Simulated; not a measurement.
System: SnO (space group P4/nmm).

Computed with an electronic-structure code: plane-wave DFT, no spin polarisation; energies at scaled volumes of the given cell, shape and fractions fixed, counted from the fit's minimum, third-order Birch-Murnaghan fit. All runs: no spin polarisation.

k mesh 7×7×6; occupations Fermi–Dirac; smearing width 0.05 eV; potentials built-in PAW; wave cutoff 420 eV.

Settings that differ: PBE: density cutoff 1680 eV; PBEsol + D4: density cutoff 1680 eV; rPW86-PBE + rVV10: density cutoff 2100 eV.

What does the calculation give for the pressure against volume, with one curve for each functional? The cases: PBE; PBEsol + D4; rPW86-PBE + rVV10.

The fitted equilibrium volumes, smallest first, are PBEsol + D4 17.419, PBE 18.480, rPW86-PBE + rVV10 18.741 Å³/atom. The fitted bulk moduli, smallest first, are PBE 84.3, rPW86-PBE + rVV10 85.6, PBEsol + D4 97.8 GPa. For PBE, the pressure falls from 10.61 GPa at volume 16.70 Å³/atom to −1.54 GPa at 18.84 Å³/atom, and changes sign near 18.48 Å³/atom. For PBEsol + D4, the pressure falls from 4.50 GPa at volume 16.70 Å³/atom to −6.45 GPa at 18.84 Å³/atom, and changes sign near 17.42 Å³/atom.

PBE:
```
volume (Å³/atom)  pressure (GPa)
           16.70           10.61
           17.06            8.03
           17.41            5.70
           17.77            3.60
           18.12            1.70
           18.48           -0.01
           18.84           -1.54
```

PBEsol + D4:
```
volume (Å³/atom)  pressure (GPa)
           16.70            4.50
           17.06            2.15
           17.41            0.03
           17.77           -1.86
           18.12           -3.57
           18.48           -5.09
           18.84           -6.45
```

rPW86-PBE + rVV10:
```
volume (Å³/atom)  pressure (GPa)
           16.70           12.64
           17.06            9.87
           17.41            7.37
           17.77            5.11
           18.12            3.07
           18.48            1.23
           18.84           -0.43
```

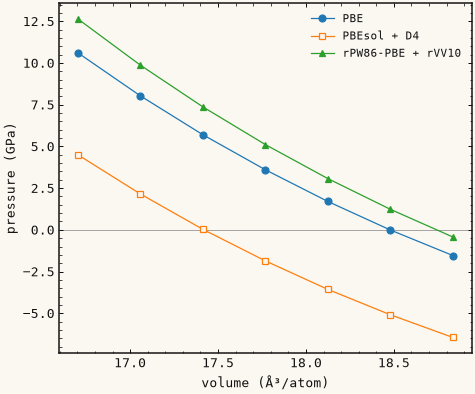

Note: the functional was run on potentials made for another functional (rPW86-PBE + rVV10); the atomic fractions, and in a volume scan the shape, are frozen while scaling, which makes layered, chain and framework solids too stiff.

Timing: 24 timed runs behind this (inputs of 4 atoms) took 1.1 to 14 s of wall time each (median 1.8 s), on 2 threads of Intel Xeon Platinum 8581C (Emerald Rapids). Among them: PBE single point (7 runs), 1.1 to 1.7 s each; PBEsol+D4 single point (7 runs), 1.2 to 1.8 s each; PBE equation of state, 9.8 s; PBEsol+D4 equation of state, 11 s. The times give a sense of scale, and aren't a controlled comparison. The hosts were shared with other jobs. The program was a development build.
